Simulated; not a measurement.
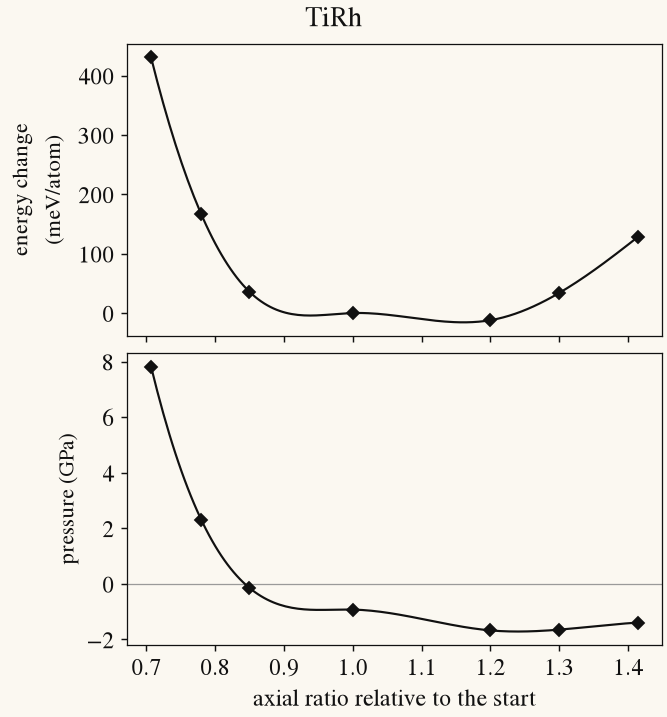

Plotted: energy change and pressure against relative axial ratio for TiRh, space group Pm-3m (No. 221).

Structure:
```yaml
crystal:
  lattice:
    - [3.11520, 0.00000, 0.00000]
    - [0.00000, 3.11520, 0.00000]
    - [0.00000, 0.00000, 3.11520]
  atoms:
    - { symbol: Ti, position: [0.50000, 0.50000, 0.50000] }
    - { symbol: Rh, position: [0.00000, 0.00000, 0.00000] }
```

Computed with an electronic-structure code: deformation of a crystal at fixed volume, lengths along the axis scaled against those across it, fractional coordinates fixed, by plane-wave density functional theory with PAW datasets, free energies less that of the undisturbed cell, pressure positive in compression; scalar-relativistic. Level: PBE, no spin polarisation.

- wave cutoff: 420 eV
- k mesh: 18×18×18
- occupations: Gaussian
- smearing width: 0.15 eV
- k shift: (0, 0, 0) (mesh steps)
- start: as given
- path: tetragonal
- axis direction: (0, 0, 1) (Cartesian unit vector)

### At which relative axial ratio is the energy change least?

The lowest computed point is at relative axial ratio 1.200 (−12 meV/atom).

### What does the pressure do across the range?

It goes from 7.821 GPa at relative axial ratio 0.707 to −1.395 GPa at 1.414, not monotonically, with a low of −1.675 GPa at 1.200, and changes sign near 0.85.

Caveats: reference crystal is not relaxed.

Cost: 7 of the runs behind this (PBE single point; inputs of 2 atoms) took 6.3 to 20 s of wall time each (median 17 s), on one thread (processor not recorded). The program was a development build.
